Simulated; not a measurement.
# Calculations on TaN

**1. Relaxation**

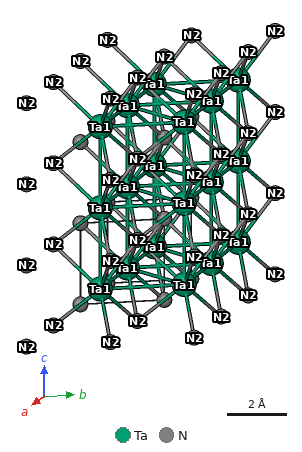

Solid TaN (set up in P-6m2), before the relaxation. Style: ball-and-stick. Shown: the cell of the calculation, repeated 3 × 2 × 3 with one cell outlined, slightly off an axis.

The calculation used an electronic-structure code, DFT PBE, scalar-relativistic, plane waves, PAW.

The input:
```yaml
crystal:
  lattice:
    - [2.9379988584, 0.0, 0.0]
    - [-1.4689994292, 2.5443816477, 0.0]
    - [0.0, 0.0, 2.883]
  atoms:
    - { symbol: Ta, position: [0.3333333333, 0.6666666667, 0.5] }
    - { symbol: "N", position: [0.0, 0.0, 0.0] }
basis:
  ecutwfc: 420
kpoints:
  mp_grid: { grid: [18, 18, 14] }
hamiltonian:
  xc: pbe
scf:
  occupations: { method: gaussian, width: 0.1 }
output:
  forces: true
  stress: true
  eigenvalues: true
relax:
  adjacent_minimum: "off"
  f_tol: 0.005
  max_steps: 80
  cell: { stress_tol: 0.05 }
```

Run as
```bash
dft run input.yaml --threads 4 --pin off --max-ram 10240MiB --backend cpu --events-out ev --progress --plain --runs-dir out
```

Predict the outcome.

After 5 accepted moves (7 points after the start) the energy has fallen by 2.1 meV per atom. All forces vanish by symmetry, so only the cell relaxes. Pressure: 4.69 GPa at the start and 0.00 GPa at the end. At 2 points the geometry stayed and the basis and grid were re-selected for the new cell (energy shift of 0.4 meV per atom at most each time). No atom moves by more than 0.005 Å relative to the cell. The drawn cell changes as follows: a = b 2.938 → 2.950 Å (+0.4 %), c 2.883 → 2.898 Å (+0.5 %); the volume changes by +1.3 %. Near-neighbour distances that change, for instance: Ta1–Ta1 2.883 → 2.898 Å, Ta1–Ta1 (another image) 2.938 → 2.950 Å, Ta1–N2 2.226 → 2.236 Å. The space group stays P-6m2 (No. 187). The run took 15 s on 4 threads of Arm Neoverse V2 (shared host), peak memory 0.41 GiB.

History of the run:

```csv
step,"E − E(0), meV/atom","pressure, GPa","volume, Å³/atom",note
0,0.00,4.69,10.776,
1,-0.77,-2.41,10.999,
2,-1.55,-0.15,10.921,
3,-1.69,0.06,10.917,
4,-1.69,0.00,10.919,
5,-2.13,0.06,10.919,"same geometry, new basis"
6,-2.12,0.00,10.921,
7,-2.12,0.00,10.921,"same geometry, new basis"
```

**2. Relaxation**

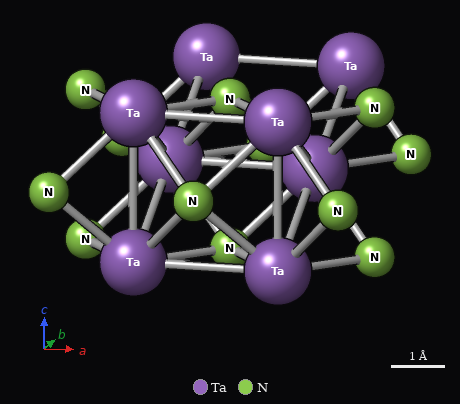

A slab of composition TaN (cut from the P-6m2 phase), before the relaxation. Style: ball-and-stick. Shown: the atoms within 4.2 Å of the atom that moves most (axes of the 3 × 2 repeat of the cell, outlined in the plane, without the vacuum (origin shifted)), slightly off an axis.

Case: (1 1 0) slab, atoms relaxed. The slab is the (1 1 0) face of TaN.

The calculation used an electronic-structure code, DFT PBEsol, scalar-relativistic, plane waves, PAW.

Input file:
```yaml
crystal:
  lattice:
    - [2.8707276425, 0.0, 0.0]
    - [0.0, 5.0644975863, 0.0]
    - [0.0, 0.0, 25.2339616567]
  atoms:
    - { symbol: Ta, position: [0.5, 0.1666666667, 0.2972184908] }
    - { symbol: "N", position: [0.0, 0.5, 0.2972184908] }
    - { symbol: Ta, position: [0.5, 0.6666666667, 0.3551560648] }
    - { symbol: "N", position: [0.0, 0.0, 0.3551560648] }
    - { symbol: Ta, position: [0.5, 0.1666666667, 0.4130936389] }
    - { symbol: "N", position: [0.0, 0.5, 0.4130936389] }
    - { symbol: Ta, position: [0.5, 0.6666666667, 0.471031213] }
    - { symbol: "N", position: [0.0, 0.0, 0.471031213] }
    - { symbol: Ta, position: [0.5, 0.1666666667, 0.528968787] }
    - { symbol: "N", position: [0.0, 0.5, 0.528968787] }
    - { symbol: Ta, position: [0.5, 0.6666666667, 0.5869063611] }
    - { symbol: "N", position: [0.0, 0.0, 0.5869063611] }
    - { symbol: Ta, position: [0.5, 0.1666666667, 0.6448439352] }
    - { symbol: "N", position: [0.0, 0.5, 0.6448439352] }
    - { symbol: Ta, position: [0.5, 0.6666666667, 0.7027815092] }
    - { symbol: "N", position: [0.0, 0.0, 0.7027815092] }
basis:
  ecutwfc: 420
kpoints:
  mp_grid: { grid: [12, 7, 1] }
hamiltonian:
  xc: pbesol
scf:
  occupations: { method: gaussian, width: 0.1 }
output:
  forces: true
  eigenvalues: true
  write_density: true
  write_potential: true
  elf: true
  volumetric_format: npy
relax:
  adjacent_minimum: "off"
  f_tol: 0.02
  max_steps: 60
efield:
  axis: 3
  dipole_correction: true
  ramp_width: 0.04
```

Launched with:
```bash
dft run input.yaml --threads 2 --pin off --max-ram 5120MiB --backend cpu --events-out ev --progress --plain --runs-dir out
```

Q: Predict the outcome.

A: The energy falls by 1.089 eV per cell of the calculation in 4 accepted moves (5 points after the start). Largest force component: 3.2 eV/Å at the start, 0.019 eV/Å at the end. 1 step only repeated the SCF at the same geometry. The largest moves relative to the layer's centre, 0.20 Å, are those of N2 and N16. N16 goes at 39° to the normal (−c side). By element the largest moves are N 0.20 Å, Ta 0.13 Å. The cell stays as it was. Some distances before and after: Ta15–N16 2.216 → 2.048 Å, Ta13–Ta15 2.924 → 2.771 Å, Ta11–Ta15 2.924 → 2.838 Å, Ta13–N16 2.216 → 2.146 Å. Bond angles that change, for instance: Ta13–N16–Ta15 135.2° → 144.1°, Ta15–N16–Ta15 80.7° → 89.0°, Ta13–N16–Ta13 80.7° → 84.0°.

After the run, drawn alike:

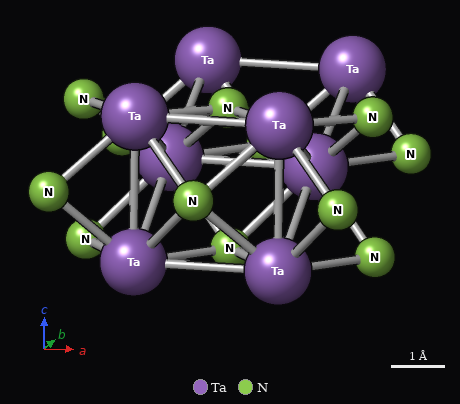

**3. A change**

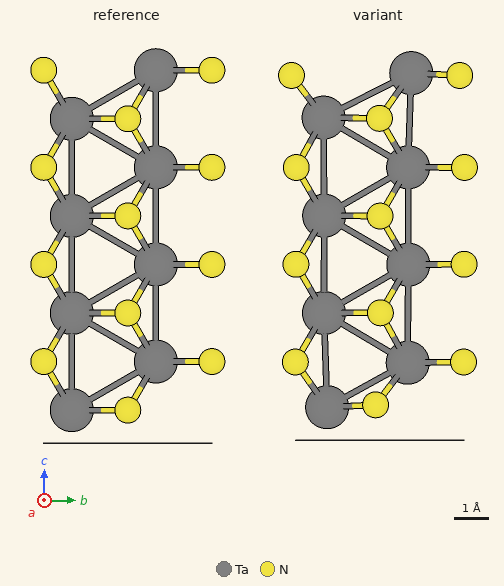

Left: a (1 1 0) slab of TaN as cut from the relaxed bulk. Right: the same structure after one change, at the same scale. A ball-and-stick model of the 2 × 1 repeat of the cell, outlined in the plane, without the vacuum, seen along the a axis.

Computed with an electronic-structure code, DFT PBEsol, scalar-relativistic, plane waves, PAW. Set-up: plane-wave cutoff 420 eV; occupations gaussian; smearing width 0.1 eV; no spin polarisation. The k-mesh is chosen for each cell (12×7×23, 12×7×1).

The atoms of the slab are relaxed at the bulk's in-plane cell.

Q: And its effect?

A: The surface energy (mean of the two faces) falls from 4.08 to 3.48 J/m². The top spacing, between the TaN and TaN planes, goes from 1.46 to 1.31 Å (−10.1 %), the bottom one (TaN to TaN) from 1.46 to 1.31 Å (−10.1 %). The top plane rumples by 0.07 Å. The cell doesn't change. The largest moves relative to the layer's centre, 0.20 Å, are those of N atoms. By element the largest moves are N 0.20 Å, Ta 0.13 Å. Among the bonded contacts that change: N–Ta 2.216 → 2.048 to 2.234 Å, Ta–Ta 2.924 → 2.771 to 2.959 Å.
